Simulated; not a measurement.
# BN: a failed or faulty run and its cure

System: BN (Fmm2, 2 atoms in the cell).
Method of run 1: DFT, PBEsol, plane waves, PAW.

The structure derives from a Materials Project entry. Text and figures count atoms from 1; the logs count them from 0 in places.

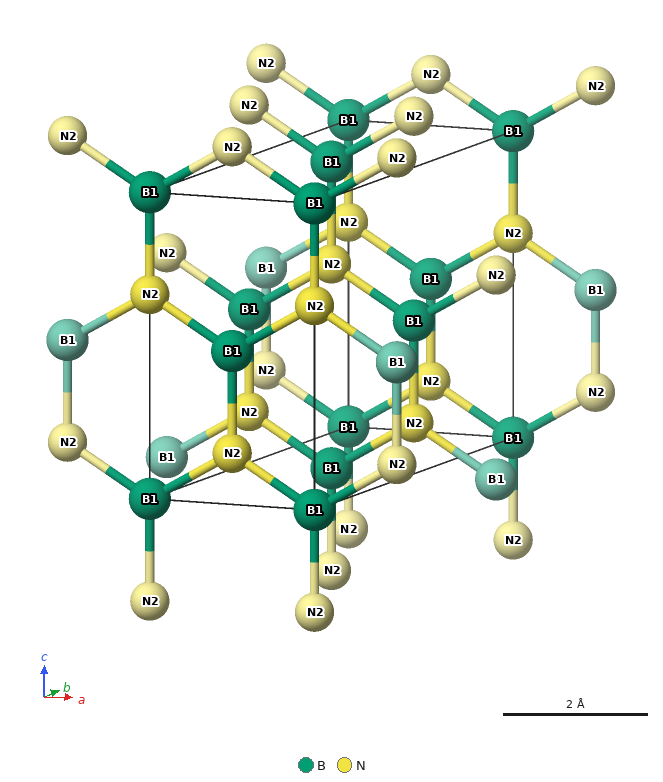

**Figure 1.** The input geometry (ball-and-stick view of the cell 4 times as large as that of the calculation, set on its symmetry axes, seen slightly off an axis; neighbours outside the cell are drawn fainter; atoms are numbered from 1 in the order of the input).

### The input, run 1
```yaml
crystal:
  lattice:
    - [0.0, 3.49531583, 2.16609124]
    - [1.2516321, 0.0, 2.16609124]
    - [1.2516321, 3.49531583, 0.0]
  atoms:
    - { symbol: B, position: [4.865e-05, 4.865e-05, 0.99995135] }
    - { symbol: "N", position: [0.66665134, 0.66665134, 0.33334866] }
basis:
  ecutwfc: 420
kpoints:
  mp_grid: { grid: [12, 12, 12] }
hamiltonian:
  xc: pbesol
scf:
  occupations: { method: gaussian, width: 0.05 }
  max_iter: 75
output:
  forces: true
  eigenvalues: true
  stress: true
ecutwfc: 400
```

Launched with:
```bash
dft run input.yaml --threads 1 --pin off --max-ram 2560MiB --backend cpu --events-out ev --progress --plain --runs-dir out
```

Hardware: 1 thread of Arm Neoverse V2, 24 GiB of memory available, shared host.

### Output (run 1)
```
Error: YAML parse error: error: line 22 column 1: unknown field `ecutwfc`, expected one of crystal, accuracy, basis, kpoints, hamiltonian, magnetization, projection, total_charge, correlation, batch, efield, external_charges, scf, relax, neb, saddle, md, ramp, phonons, dielectric, real_time, elastic, magnetic_configurations, gw, evaluate, workflow, output, checkpoint, execution
  --> <input>:22:1
   |
20 |   eigenvalues: true
21 |   stress: true
22 | ecutwfc: 400
   | ^ unknown field `ecutwfc`, expected one of crystal, accuracy, basis, kpoints, hamiltonian, magnetization, projection, total_charge, correlation, batch, efield, external_charges, scf, relax, neb, saddle, md, ramp, phonons, dielectric, real_time, elastic, magnetic_configurations, gw, evaluate, workflow, output, checkpoint, execution
```

> What should be changed in this input?

The input was spoiled on purpose: a key of the basis section typed at the top level (`ecutwfc`). The program refused the input: “YAML parse error: error: line 22 column 1: unknown field `ecutwfc`, expected one of crystal, accuracy, basis, kpoints, hamiltonian, magnetization, projection, total_charge, correlation, batch, efield, external_charges, scf, relax, neb, saddle, md, ramp, phonons, dielectric, real_time, elastic, magnetic_configurations, …”

A run of the same system that converges differs from this input as follows (lines with − go, lines with + come):
```diff
-  max_iter: 75
-ecutwfc: 400
```

### Output, shortened to warnings, some set-up lines, iterations and results (run 2)
```
Basis set: ecut = 420 eV, 365 PW (Γ), exchange–correlation on 60×36×50 points (8 copies of the dense FFT grid, shifted against one another)
Symmetry: 4 space group operations
k-points: 280 of 1728 (time reversal used)
Initial density: superposition of atomic densities (neutral atoms: chi_scale 0, normalization atom), corrected by the library's trained network
[...]
SCF iter   1: F=—  HF=-533.780349 eV  |F-HF|=—  |Δ(HF+E_count)|=         —  Δρ=8.84e-3  dr2=1.32e-2  ethr=1.77e-3  ⟨swp⟩=4.0  Hψ=14660  notcnv=0
SCF iter   2: F=—  HF=-533.777601 eV  |F-HF|=—  |Δ(HF+E_count)|=   2.75e-3  Δρ=3.12e-3  dr2=1.28e-3  ethr=1.65e-4  ⟨swp⟩=2.9  Hψ=6461  notcnv=0
SCF iter   3: F=—  HF=-533.777303 eV  |F-HF|=—  |Δ(HF+E_count)|=   2.98e-4  Δρ=8.60e-4  dr2=7.57e-5  ethr=1.60e-5  ⟨swp⟩=2.7  Hψ=3534  notcnv=0
SCF iter   4: F=—  HF=-533.777361 eV  |F-HF|=—  |Δ(HF+E_count)|=   5.85e-5  Δρ=1.26e-4  dr2=1.16e-6  ethr=9.46e-7  ⟨swp⟩=2.7  Hψ=3253  notcnv=0
SCF iter   5: F=-533.777364 eV  HF=-533.777364 eV  |F-HF|=8.27e-8  |Δ(HF+E_count)|=   3.29e-6  Δρ=1.72e-5  dr2=1.39e-8  ethr=1.45e-8  ⟨swp⟩=2.9  Hψ=3342  notcnv=0
SCF iter   6: F=-533.777364 eV  HF=-533.777364 eV  |F-HF|=3.81e-10  |Δ(HF+E_count)|=   8.95e-8  Δρ=9.45e-7  dr2=1.07e-10  ethr=1.74e-10  ⟨swp⟩=2.0  Hψ=7483  notcnv=0
SCF 1 converged in 6 iterations: F = -533.777364 eV  dr2 = 1.07e-10
SCF converged after 6 iterations
Free energy (F): -533.777364 eV
Harris-Foulkes:  -533.777364 eV  (|F-HF|=3.81e-10)
Internal energy: -533.777364 eV  (E = F + TS)
E sigma→0 (E₀):  -533.777364 eV
Fermi energy:    6.122028 eV
--- Per-component energies (eV) ---
  E_band       = -23.785020
  E_kinetic    = 182.811545
  E_local      = -372.463264  (includes V_loc(G=0)·N_el)
  E_nonlocal   = 58.016624
  E_hartree    = 122.238083
  E_xc         = -91.201321
  E_vxc        = -113.641814  (∫ρ·V_xc dr)
  E_paw        = -198.938157  (= ΣΔE_a)
  E_vpaw       = -22.984531  (= ΣTr[D̂ρ^β])
  E_aug_tail   = 0.000097  (compensation charges beyond the density's cutoff)
  E_ewald      = -234.283781
  E_core_change = 0.042810  (= ΣΔE_core)
  E_smearing   = -0.000000  (= −TS)
  E_closure    = 0.000000  (closes the sum)
  Σ components = -533.777364   (vs F -533.777364, Δ=0.00e0)
--- Forces (eV/Å), atoms counted from 1 ---
  atom   1  B     -0.00000000     0.00000000     0.00997729
  atom   2  N      0.00000000    -0.00000000    -0.00997710
  max |Σ_I F_I| component: 1.92e-7 eV/Å
--- Stress (GPa, compression-positive) ---
        0.726480       0.000000       0.000000
        0.000000       0.214528      -0.000000
        0.000000      -0.000000       0.765677
  P = ⅓ Tr σ = 0.5689 GPa (5.689 kbar)
```

### The two runs side by side

| quantity | run 1 | run 2 |
| --- | --- | --- |
| outcome | refused | converged |
| free energy per atom (eV) | – | −266.8887 |
| gap on the mesh (eV) | – | 3.75 |
| pressure (GPa) | – | 0.57 |
| volume per atom (Å³) | – | 9.48 |
| largest force (eV/Å) | – | 0.010 |
| SCF iterations | – | 6 |
| irreducible k-points | – | 280 |
| plane waves at Γ | – | 365 |
